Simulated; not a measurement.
TiSi (slab)

Input file:

```
crystal:
  lattice:
    - [3.629669488, 0.0, 0.0]
    - [0.0, 8.7190613395, 0.0]
    - [0.0, 0.0, 25.1613899264]
  atoms:
    - { symbol: Si, position: [0.0, 0.9379076449, 0.2980761681] }
    - { symbol: Si, position: [0.5, 0.4379098202, 0.2980757431] }
    - { symbol: Ti, position: [0.5, 0.7465755938, 0.3347896416] }
    - { symbol: Ti, position: [0.0, 0.2465751147, 0.3347893418] }
    - { symbol: Si, position: [0.0, 0.5552428976, 0.3715027116] }
    - { symbol: Si, position: [0.5, 0.0552407039, 0.371503125] }
    - { symbol: Ti, position: [0.0, 0.8639080646, 0.4082163055] }
    - { symbol: Ti, position: [0.5, 0.363908113, 0.4082163358] }
    - { symbol: Si, position: [0.0, 0.1725735978, 0.4449301286] }
    - { symbol: Si, position: [0.5, 0.6725757731, 0.4449297037] }
    - { symbol: Ti, position: [0.5, 0.9812415466, 0.4816436022] }
    - { symbol: Ti, position: [0.0, 0.4812410676, 0.4816433024] }
    - { symbol: Si, position: [0.0, 0.7899088505, 0.5183566721] }
    - { symbol: Si, position: [0.5, 0.2899066567, 0.5183570855] }
    - { symbol: Ti, position: [0.0, 0.0985740175, 0.5550702661] }
    - { symbol: Ti, position: [0.5, 0.5985740659, 0.5550702963] }
    - { symbol: Si, position: [0.0, 0.4072395507, 0.5917840892] }
    - { symbol: Si, position: [0.5, 0.907241726, 0.5917836642] }
    - { symbol: Ti, position: [0.5, 0.2159074995, 0.6284975627] }
    - { symbol: Ti, position: [0.0, 0.7159070204, 0.6284972629] }
    - { symbol: Si, position: [0.0, 0.0245748033, 0.6652106327] }
    - { symbol: Si, position: [0.5, 0.5245726096, 0.6652110461] }
    - { symbol: Ti, position: [0.0, 0.3332399704, 0.7019242266] }
    - { symbol: Ti, position: [0.5, 0.8332400187, 0.7019242569] }
basis:
  ecutwfc: 420
kpoints:
  mp_grid: { grid: [10, 4, 1] }
hamiltonian:
  xc: pbe
scf:
  occupations: { method: gaussian, width: 0.1 }
output:
  forces: true
  eigenvalues: true
  write_density: true
  write_potential: true
  elf: true
  volumetric_format: npy
relax:
  adjacent_minimum: "off"
  f_tol: 0.02
  max_steps: 60
efield:
  axis: 3
  dipole_correction: true
  ramp_width: 0.04
```

Launched as:

```sh
dft run input.yaml --threads 2 --pin off --max-ram 5120MiB --backend cpu --events-out ev --progress --plain --runs-dir out
```

The fields are those of the run's last geometry, not of the input's.

Computed without spin polarisation.

Theory: DFT PBE, scalar-relativistic, plane waves, PAW.

**What will maps of the valence pseudo-density and electron localisation function show?**

Ti–Si (2.52 Å): ρ at the midpoint is about 0.36 e/Å³; the ELF peaks at about 0.75 in the valence shell of Si, 0.9 Å from its nucleus, and is about 0.45 at the midpoint.
Si–Si (2.52 Å): ρ is about 0.39 e/Å³ halfway; the ELF peaks at about 0.75 between the atoms.
Ti–Ti (2.71 Å): ρ at the midpoint is about 0.27 e/Å³; the ELF is about 0.30 at the midpoint.

**Metal or insulator at this level of theory?**

It has no gap at the Fermi level in this calculation.

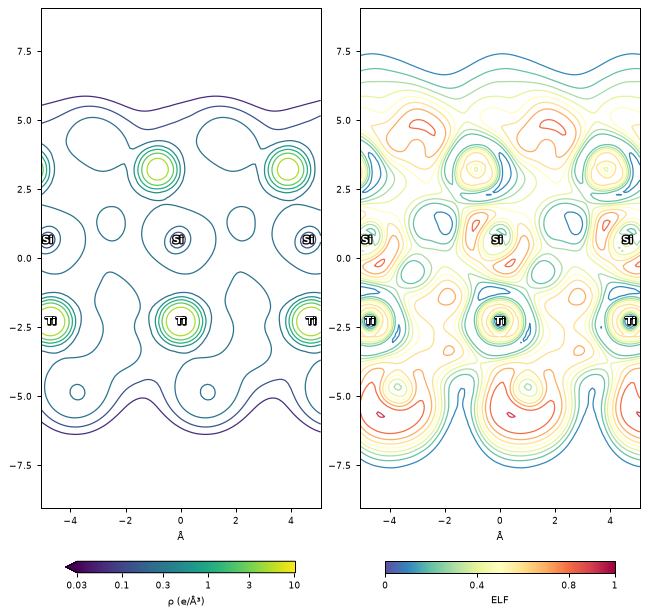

Computed valence pseudo-density and electron localisation function on the (11̄0) plane of the calculation cell, a cut from vacuum to vacuum, in this order. Atoms just off the plane (Si, 0.4 Å away and Ti, 0.3 Å away) can leave unmarked features too.

Cost: the PBE relaxation behind this (24 atoms in its input) needed 29 min of wall time on 2 threads of Intel Xeon Platinum 8488C (Sapphire Rapids), with a peak memory of 2.4 GiB. The host was shared, and the program was a development build.
